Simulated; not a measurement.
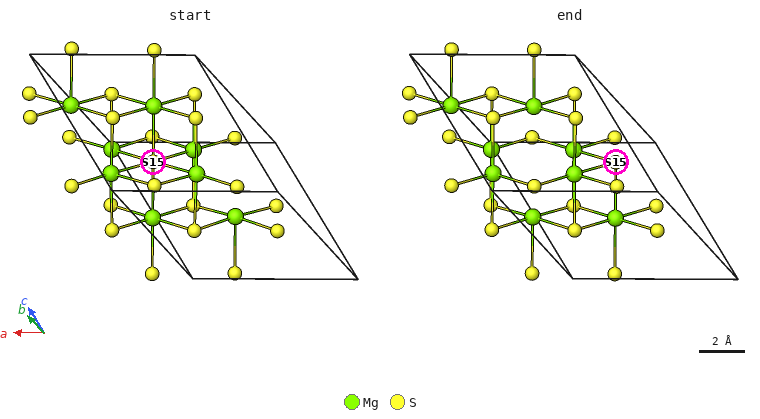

The two relaxed end points of a path for a defect cell of composition Mg8S7 with an S vacancy (15 atoms in the cell). A ball-and-stick model of the reduced simulation cell (origin moved), seen from a free direction. The moving atom is ringed, with any periodic copies. Lengths and directions refer to the drawn axes. Bonds to atoms that aren't drawn are left out.

Computed with DFT, PAW plane waves, PBE.

The input:
```yaml
crystal:
  lattice:
    - [0.0, 5.247772, 5.247772]
    - [5.247772, 0.0, 5.247772]
    - [5.247772, 5.247772, 0.0]
  atoms:
    - { symbol: Mg, position: [0.00102514, 0.00367787, 0.00206803] }
    - { symbol: S, position: [0.25304418, 0.25341254, 0.24063197] }
    - { symbol: Mg, position: [-0.00426048, 0.002384, 0.50152583] }
    - { symbol: S, position: [0.25013773, 0.25543771, 0.74485033] }
    - { symbol: Mg, position: [0.00234029, 0.49845908, 0.00100299] }
    - { symbol: S, position: [0.25282112, 0.75147447, 0.24392817] }
    - { symbol: Mg, position: [0.00883608, 0.50039397, 0.4940648] }
    - { symbol: Mg, position: [0.49432762, 0.00264604, 0.00126556] }
    - { symbol: S, position: [0.75360079, 0.25177267, 0.24853462] }
    - { symbol: Mg, position: [0.49921721, -0.00475631, 0.50056721] }
    - { symbol: S, position: [0.75084065, 0.24924714, 0.74913363] }
    - { symbol: Mg, position: [0.49912614, 0.49537115, 0.00266207] }
    - { symbol: S, position: [0.74896521, 0.74888124, 0.24994208] }
    - { symbol: Mg, position: [0.49827179, 0.49817838, 0.50393421] }
    - { symbol: S, position: [0.74488438, 0.75069015, 0.75714947] }
kpoints:
  mp_grid: { grid: [2, 2, 2] }
magnetization:
  spin_polarized: false
scf:
  occupations: { method: fermi_dirac, width: 0.1 }
hamiltonian:
  pseudopotentials: { kind: paw }
  xc: pbe
basis:
  ecutwfc: 420
neb:
  images: 5
  relax_end_points: true
  climbing: true
  f_tol: 0.1
  max_iterations: 40
  order_check: false
  final_atoms:
    - { symbol: Mg, position: [0.00102514, 0.00367787, 0.00206803] }
    - { symbol: S, position: [0.25304418, 0.25341254, 0.24063197] }
    - { symbol: Mg, position: [-0.00426048, 0.002384, 0.50152583] }
    - { symbol: S, position: [0.25013773, 0.25543771, 0.74485033] }
    - { symbol: Mg, position: [0.00234029, 0.49845908, 0.00100299] }
    - { symbol: S, position: [0.25282112, 0.75147447, 0.24392817] }
    - { symbol: Mg, position: [0.00883608, 0.50039397, 0.4940648] }
    - { symbol: Mg, position: [0.49432762, 0.00264604, 0.00126556] }
    - { symbol: S, position: [0.75360079, 0.25177267, 0.24853462] }
    - { symbol: Mg, position: [0.49921721, -0.00475631, 0.50056721] }
    - { symbol: S, position: [0.75084065, 0.24924714, 0.74913363] }
    - { symbol: Mg, position: [0.49912614, 0.49537115, 0.00266207] }
    - { symbol: S, position: [0.74896521, 0.74888124, 0.24994208] }
    - { symbol: Mg, position: [0.49827179, 0.49817838, 0.50393421] }
    - { symbol: S, position: [0.25212359, 0.74632235, 0.74821492] }
```

Command:
```bash
dft run input.yaml --threads 4 --pin off --max-ram 8192MiB --backend cpu --events-out ev --progress --plain --runs-dir out
```

### Predict the minimum-energy path and its barrier.

The barrier is about 2.09 eV in both directions, with image 3 at the top; the ends have nearly the same energy. It is a vacancy jump: a nearby atom moves into the empty site and leaves its own site empty. An S atom travels furthest, 3.71 Å from end to end, along −a, on a straight line. At the highest image its nearest neighbour (Mg) is 2.27 Å away, against 2.61 Å at the start, and the surrounding atoms stand up to 0.47 Å off the mean of their end positions. The band converged in 6 iterations. The largest component of the band force went from 9.2 to 0.04 eV/Å. The climbing image converged on the top of the path. Its curvatures weren't checked. The force threshold of 0.1 eV/Å is loose, so the barrier is approximate.

Energies of the converged images:

| image | path (Å) | E (eV) |
| --- | --- | --- |
| 0 | 0.00 | 0.000 |
| 1 | 0.73 | 0.181 |
| 2 | 1.46 | 1.115 |
| 3 | 2.19 | 2.089 |
| 4 | 2.91 | 1.129 |
| 5 | 3.63 | 0.194 |
| 6 | 4.34 | 0.001 |

The geometry at the top of the path:

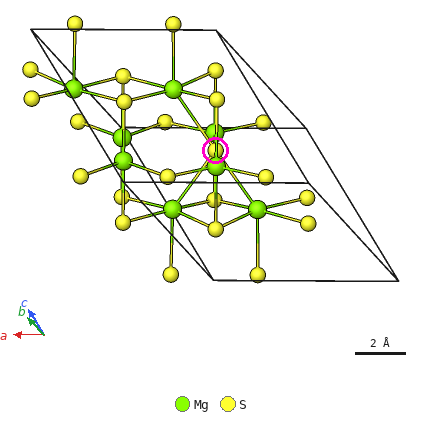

Limits of the set-up: the k-point mesh may be coarse for a cell with partly filled bands; the periodic images lie only 7.4 Å apart, so the values are limited by the cell's size.

Time and hardware: the run behind this (15 atoms in its input) needed 84 s (wall time) on 4 threads of Intel Xeon Platinum 8259CL (Skylake/Cascade Lake), with a peak memory of 1.3 GiB. The host was shared, so the time is rough. The program was a development build.
